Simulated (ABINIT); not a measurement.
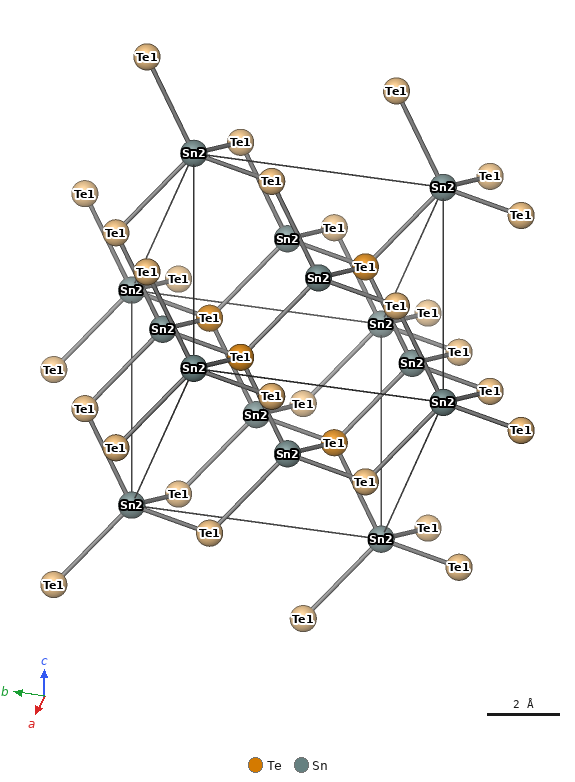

*The structure as given in the input (ball-and-stick view of the cell 4 times as large as that of the calculation, set on its symmetry axes, seen at an oblique angle; neighbours outside the cell are drawn fainter; atoms are numbered from 1 in the order of the input). An atom can appear more than once, as a periodic image.*

Run report: SnTe, geometry relaxation (part 1 of 2)

- system: SnTe (F-43m, 2 atoms in the cell)
- method: Kohn-Sham DFT of a periodic cell, LDA, PseudoDojo NC SR LDA v0.4.1 standard, no spin polarisation (ABINIT 10.8.3)

The structure derives from a Materials Project entry.

Output
```
.Version 10.8.3 of ABINIT
 Symmetries : space group F-4 3 m (#216); Bravais cF (face-center cubic)
================================================================================
 Values of the parameters that define the memory need of the present run
     intxc =       0    ionmov =       2      iscf =       7    lmnmax =       6
     lnmax =       6     mgfft =      60  mpssoang =       3    mqgrid =    3001
     natom =       2  nloc_mem =       1    nspden =       1   nspinor =       1
    nsppol =       1      nsym =      24    n1xccc =    2501    ntypat =       2
    occopt =       3   xclevel =       1
       mpw =        9700          nfft =      216000          nkpt =          10
================================================================================
================================================================================

--------------------------------------------------------------------------------
------------- Echo of variables that govern the present computation ------------
--------------------------------------------------------------------------------
 -outvars: echo values of preprocessed input variables --------
            acell      1.0000000000E+00  1.0000000000E+00  1.0000000000E+00 Bohr
              amu      1.27600000E+02  1.18710000E+02
          chkprim           0
      chksymtnons           0
          dilatmx      1.08000000E+00
             ecut      4.00000000E+01 Hartree
           ecutsm      5.00000000E-01 Hartree
           ionmov           2
              ixc           7
         kptrlatt        5    0    0      0    5    0      0    0    5
          kptrlen      4.82535108E+01
            natom           2
            nband          19
            ngfft          60      60      60
             nkpt          10
            nstep          80
             nsym          24
            ntime          50
           ntypat           2
           occopt           3
          optcell           2
           prtden           0
        prtebands           0
           prteig           0
            prtwf           0
            rprim      0.0000000000E+00  6.8240769360E+00  6.8240769360E+00
                       6.8240769360E+00  0.0000000000E+00  6.8240769360E+00
                       6.8240769360E+00  6.8240769360E+00  0.0000000000E+00
          spgroup         216
           tolmxf      2.00000000E-05
           tolsym      1.00000000E-06
           tolvrs      1.00000000E-12
           tsmear      1.83747000E-03 Hartree
            typat      1  2
           xangst      1.8055729988E+00  1.8055729988E+00  1.8055729988E+00
                       0.0000000000E+00  0.0000000000E+00  0.0000000000E+00
            xcart      3.4120384680E+00  3.4120384680E+00  3.4120384680E+00
                       0.0000000000E+00  0.0000000000E+00  0.0000000000E+00
             xred      2.5000000000E-01  2.5000000000E-01  2.5000000000E-01
                       0.0000000000E+00  0.0000000000E+00  0.0000000000E+00
            znucl       52.00000   50.00000

================================================================================

 chkinp: Checking input parameters for consistency.

================================================================================
== DATASET  1 ==================================================================

--- !DatasetInfo
iteration_state: {dtset: 1, }
dimensions: {natom: 2, nkpt: 10, mband: 19, nsppol: 1, nspinor: 1, nspden: 1, mpw: 9700, }
cutoff_energies: {ecut:  40.0, pawecutdg:  -1.0, }
electrons: {nelect:   3.00000000E+01, charge:   0.00000000E+00, occopt:   3.00000000E+00, tsmear:   1.83747000E-03, }
meta: {optdriver: 0, ionmov: 2, optcell: 2, iscf: 7, paral_kgb: 0, }
...

 Exchange-correlation functional for the present dataset will be:
  LDA: Perdew-Wang 92 LSD fit to Ceperley-Alder data - ixc=7
  J.P.Perdew and Y.Wang, PRB 45, 13244 (1992)

 Real(R)+Recip(G) space primitive vectors, cartesian coordinates (Bohr,Bohr^-1):
 R(1)=  0.0000000  6.8240769  6.8240769  G(1)= -0.0732700  0.0732700  0.0732700
 R(2)=  6.8240769  0.0000000  6.8240769  G(2)=  0.0732700 -0.0732700  0.0732700
 R(3)=  6.8240769  6.8240769  0.0000000  G(3)=  0.0732700  0.0732700 -0.0732700
 Unit cell volume ucvol=  6.3556758E+02 bohr^3
 Angles (23,13,12)=  6.00000000E+01  6.00000000E+01  6.00000000E+01 degrees

 getcut: wavevector=  0.0000  0.0000  0.0000  ngfft=  60  60  60
         ecut(hartree)=     46.656   => boxcut(ratio)=   2.02196

--- Pseudopotential description ------------------------------------------------
- pspini: atom type   1  psp file is ./Te.upf
  52.00000  16.00000  180309                  znucl, zion, pspdat
12 -1012 2 -1 1278                            pspcod,pspxc,lmax,lloc,mmax
     nproj     2     2     2

- pspini: atom type   2  psp file is ./Sn.upf
  50.00000  14.00000  180309                  znucl, zion, pspdat
12 -1012 2 -1 1608                            pspcod,pspxc,lmax,lloc,mmax
     nproj     2     2     2

   2.05907911E+03                                ecore*ucvol(ha*bohr**3)
--------------------------------------------------------------------------------

================================================================================

=== [ionmov= 2] Broyden-Fletcher-Goldfarb-Shanno method (forces)
================================================================================

--- Iteration: ( 1/50) Internal Cycle: (1/1)
--------------------------------------------------------------------------------

---SELF-CONSISTENT-FIELD CONVERGENCE--------------------------------------------

--- !BeginCycle
iteration_state: {dtset: 1, itime: 1, icycle: 1, }
solver: {iscf: 7, nstep: 80, nline: 4, wfoptalg: 0, }
tolerances: {tolvrs: 1.00E-12, }
...

     iter   Etot(hartree)      deltaE(h)  residm     vres2
 ETOT  1  -182.20872313332    -1.822E+02 4.488E-01 3.390E+02
 ETOT  2  -183.18479261882    -9.761E-01 1.209E-02 2.005E+02
 ETOT  3  -183.19946645551    -1.467E-02 5.047E-04 1.669E+01
 ETOT  4  -183.20070073897    -1.234E-03 3.294E-04 3.643E-01
 ETOT  5  -183.20069932174     1.417E-06 3.954E-05 2.194E-01
 ETOT  6  -183.20071546843    -1.615E-05 2.572E-05 2.343E-02
 ETOT  7  -183.20071784686    -2.378E-06 2.955E-06 4.836E-04
 ETOT  8  -183.20071788817    -4.131E-08 2.025E-06 3.308E-05
 ETOT  9  -183.20071789119    -3.019E-09 2.101E-07 1.068E-06
 ETOT 10  -183.20071789124    -5.258E-11 1.509E-07 5.560E-08
 ETOT 11  -183.20071789123     4.576E-12 1.583E-08 7.650E-10
 ETOT 12  -183.20071789126    -2.316E-11 1.157E-08 4.884E-12
 ETOT 13  -183.20071789126    -7.134E-12 1.220E-09 1.704E-13

 At SCF step   13       vres2   =  1.70E-13 < tolvrs=  1.00E-12 =>converged.

 Cartesian components of stress tensor (hartree/bohr^3)
  sigma(1 1)=  7.40750379E-05  sigma(3 2)=  0.00000000E+00
  sigma(2 2)=  7.40750379E-05  sigma(3 1)=  0.00000000E+00
  sigma(3 3)=  7.40750379E-05  sigma(2 1)=  0.00000000E+00

--- !ResultsGS
iteration_state: {dtset: 1, itime: 1, icycle: 1, }
comment   : Summary of ground state results
lattice_vectors:
- [  0.0000000,   6.8240769,   6.8240769, ]
- [  6.8240769,   0.0000000,   6.8240769, ]
- [  6.8240769,   6.8240769,   0.0000000, ]
lattice_lengths: [   9.65070,    9.65070,    9.65070, ]
lattice_angles: [ 60.000,  60.000,  60.000, ] # degrees, (23, 13, 12)
lattice_volume:   6.3556758E+02
convergence: {deltae: -7.134E-12, res2:  1.704E-13, residm:  1.220E-09, diffor: null, }
etotal    :  -1.83200718E+02
entropy   :   0.00000000E+00
fermie    :   6.77507453E-02
cartesian_stress_tensor: # hartree/bohr^3
- [  7.40750379E-05,   0.00000000E+00,   0.00000000E+00, ]
- [  0.00000000E+00,   7.40750379E-05,   0.00000000E+00, ]
- [  0.00000000E+00,   0.00000000E+00,   7.40750379E-05, ]
pressure_GPa:  -2.1794E+00
xred      :
- [  2.5000E-01,   2.5000E-01,   2.5000E-01, Te]
- [  0.0000E+00,   0.0000E+00,   0.0000E+00, Sn]
cartesian_forces: # hartree/bohr
- [ -3.08265733E-31,   3.08265733E-31,   3.08265733E-31, ]
- [  3.08265733E-31,  -3.08265733E-31,  -3.08265733E-31, ]
force_length_stats: {min:   5.33931912E-31, max:   5.33931912E-31, mean:   5.33931912E-31, }
...

 Integrated electronic density in atomic spheres:
 ------------------------------------------------
 Atom  Sphere_radius  Integrated_density
    1        2.00000         11.95534450
    2        2.00000         10.54387520

---OUTPUT-----------------------------------------------------------------------

 Cartesian coordinates (xcart) [bohr]
  3.41203846800000E+00  3.41203846800000E+00  3.41203846800000E+00
  0.00000000000000E+00  0.00000000000000E+00  0.00000000000000E+00
 Reduced coordinates (xred)
  2.50000000000000E-01  2.50000000000000E-01  2.50000000000000E-01
  0.00000000000000E+00  0.00000000000000E+00  0.00000000000000E+00
 Cartesian forces (fcart) [Ha/bohr]; max,rms= 3.08266E-31 3.08266E-31 (free atoms)
 -3.08265733273287E-31  3.08265733273287E-31  3.08265733273287E-31
  3.08265733273287E-31 -3.08265733273287E-31 -3.08265733273287E-31
 Gradient of E wrt nuclear positions in reduced coordinates (gred)
 -4.20725816117873E-30  1.36224350985750E-46 -1.36224350985750E-46
  4.20725816117873E-30 -1.36224350985750E-46  1.36224350985750E-46
 Scale of Primitive Cell (acell) [bohr]
  1.00000000000000E+00  1.00000000000000E+00  1.00000000000000E+00
 Real space primitive translations (rprimd) [bohr]
  0.00000000000000E+00  6.82407693600000E+00  6.82407693600000E+00
  6.82407693600000E+00  0.00000000000000E+00  6.82407693600000E+00
  6.82407693600000E+00  6.82407693600000E+00  0.00000000000000E+00
 Unitary Cell Volume (ucvol) [Bohr^3]=  6.35567584751548E+02
 Angles (23,13,12)= [degrees]
  6.00000000000000E+01  6.00000000000000E+01  6.00000000000000E+01
 Lengths [Bohr]
  9.65070215356864E+00  9.65070215356864E+00  9.65070215356864E+00
 Stress tensor in cartesian coordinates (strten) [Ha/bohr^3]
  7.40750378952545E-05  0.00000000000000E+00  0.00000000000000E+00
  0.00000000000000E+00  7.40750378952553E-05  0.00000000000000E+00
  0.00000000000000E+00  0.00000000000000E+00  7.40750378952553E-05
 Total energy (etotal) [Ha]= -1.83200717891265E+02

--- Iteration: ( 2/50) Internal Cycle: (1/1)
--------------------------------------------------------------------------------

---SELF-CONSISTENT-FIELD CONVERGENCE--------------------------------------------

--- !BeginCycle
iteration_state: {dtset: 1, itime: 2, icycle: 1, }
solver: {iscf: 7, nstep: 80, nline: 4, wfoptalg: 0, }
tolerances: {tolvrs: 1.00E-12, }
...

     iter   Etot(hartree)      deltaE(h)  residm     vres2
 ETOT  1  -183.19901248325    -1.832E+02 1.110E-06 3.685E+01
 ETOT  2  -183.20078411131    -1.772E-03 6.863E-07 4.641E+00
 ETOT  3  -183.20099014060    -2.060E-04 5.998E-06 8.991E-01
 ETOT  4  -183.20102033293    -3.019E-05 7.764E-07 5.348E-02
 ETOT  5  -183.20102130543    -9.725E-07 1.393E-07 1.102E-03
 ETOT  6  -183.20102136258    -5.715E-08 1.532E-08 4.396E-05
 ETOT  7  -183.20102136578    -3.199E-09 3.216E-09 2.417E-06
 ETOT  8  -183.20102136578     1.222E-12 3.799E-10 4.357E-07
 ETOT  9  -183.20102136581    -2.606E-11 7.611E-11 4.191E-08
 ETOT 10  -183.20102136583    -2.342E-11 8.714E-12 1.087E-09
 ETOT 11  -183.20102136581     2.333E-11 2.398E-12 6.112E-12
 ETOT 12  -183.20102136581    -3.581E-12 3.019E-13 1.681E-13

 At SCF step   12       vres2   =  1.68E-13 < tolvrs=  1.00E-12 =>converged.

 Cartesian components of stress tensor (hartree/bohr^3)
  sigma(1 1)=  6.94650319E-05  sigma(3 2)=  0.00000000E+00
  sigma(2 2)=  6.94650319E-05  sigma(3 1)=  0.00000000E+00
  sigma(3 3)=  6.94650319E-05  sigma(2 1)=  0.00000000E+00

--- !ResultsGS
iteration_state: {dtset: 1, itime: 2, icycle: 1, }
comment   : Summary of ground state results
lattice_vectors:
- [  0.0000000,   6.8089121,   6.8089121, ]
- [  6.8089121,   0.0000000,   6.8089121, ]
- [  6.8089121,   6.8089121,   0.0000000, ]
lattice_lengths: [   9.62926,    9.62926,    9.62926, ]
lattice_angles: [ 60.000,  60.000,  60.000, ] # degrees, (23, 13, 12)
lattice_volume:   6.3133982E+02
convergence: {deltae: -3.581E-12, res2:  1.681E-13, residm:  3.019E-13, diffor: null, }
etotal    :  -1.83201021E+02
entropy   :   0.00000000E+00
fermie    :   6.95542736E-02
cartesian_stress_tensor: # hartree/bohr^3
- [  6.94650319E-05,   0.00000000E+00,   0.00000000E+00, ]
- [  0.00000000E+00,   6.94650319E-05,   0.00000000E+00, ]
- [  0.00000000E+00,   0.00000000E+00,   6.94650319E-05, ]
pressure_GPa:  -2.0437E+00
xred      :
- [  2.5000E-01,   2.5000E-01,   2.5000E-01, Te]
- [ -6.7760E-32,   2.2587E-32,   2.2587E-32, Sn]
cartesian_forces: # hartree/bohr
- [  1.23580921E-30,   1.11667994E-46,  -1.23580921E-30, ]
- [ -1.23580921E-30,  -1.11667994E-46,   1.23580921E-30, ]
force_length_stats: {min:   1.74769815E-30, max:   1.74769815E-30, mean:   1.74769815E-30, }
...

 Integrated electronic density in atomic spheres:
 ------------------------------------------------
 Atom  Sphere_radius  Integrated_density
    1        2.00000         11.96070903
    2        2.00000         10.54834077

---OUTPUT-----------------------------------------------------------------------

 Cartesian coordinates (xcart) [bohr]
  3.40445606163549E+00  3.40445606163549E+00  3.40445606163549E+00
  3.07580689397066E-31 -3.07580689397066E-31 -3.07580689397066E-31
 Reduced coordinates (xred)
  2.50000000000000E-01  2.50000000000000E-01  2.50000000000000E-01
 -6.77598749613409E-32  2.25866249871136E-32  2.25866249871136E-32
 Cartesian forces (fcart) [Ha/bohr]; max,rms= 1.23581E-30 1.00903E-30 (free atoms)
  1.23580921151838E-30  1.11667994017046E-46 -1.23580921151838E-30
 -1.23580921151838E-30 -1.11667994017046E-46  1.23580921151838E-30
 Gradient of E wrt nuclear positions in reduced coordinates (gred)
  8.41451632235746E-30 -2.04927358943697E-46 -8.41451632235746E-30
 -8.41451632235746E-30  2.04927358943697E-46  8.41451632235746E-30
 Scale of Primitive Cell (acell) [bohr]
  9.62925586973640E+00  9.62925586973640E+00  9.62925586973640E+00
 Real space primitive translations (rprimd) [bohr]
  0.00000000000000E+00  6.80891212327097E+00  6.80891212327097E+00
  6.80891212327097E+00  0.00000000000000E+00  6.80891212327097E+00
  6.80891212327097E+00  6.80891212327097E+00  0.00000000000000E+00
 Unitary Cell Volume (ucvol) [Bohr^3]=  6.31339821474407E+02
 Angles (23,13,12)= [degrees]
  6.00000000000000E+01  6.00000000000000E+01  6.00000000000000E+01
 Lengths [Bohr]
  9.62925586973640E+00  9.62925586973640E+00  9.62925586973640E+00
 Stress tensor in cartesian coordinates (strten) [Ha/bohr^3]
  6.94650319491884E-05  0.00000000000000E+00  0.00000000000000E+00
  0.00000000000000E+00  6.94650319491875E-05  0.00000000000000E+00
  0.00000000000000E+00  0.00000000000000E+00  6.94650319491875E-05
 Total energy (etotal) [Ha]= -1.83201021365809E+02

 Difference of energy with previous step (new-old):
           Absolute (Ha)=-3.03475E-04
           Relative     =-1.65651E-06

--- Iteration: ( 3/50) Internal Cycle: (1/1)
--------------------------------------------------------------------------------

---SELF-CONSISTENT-FIELD CONVERGENCE--------------------------------------------

--- !BeginCycle
iteration_state: {dtset: 1, itime: 3, icycle: 1, }
solver: {iscf: 7, nstep: 80, nline: 4, wfoptalg: 0, }
tolerances: {tolvrs: 1.00E-12, }
...
```

Time and hardware: the LDA cell relaxation behind this (2 atoms in its input) needed 2.3 min of wall time on 4 MPI ranks of Intel Xeon Platinum 8259CL (Skylake/Cascade Lake). Command: `mpirun --bind-to none -np 4 abinit run.abi > log 2>&1`. The host was shared with other jobs, which can slow a run.
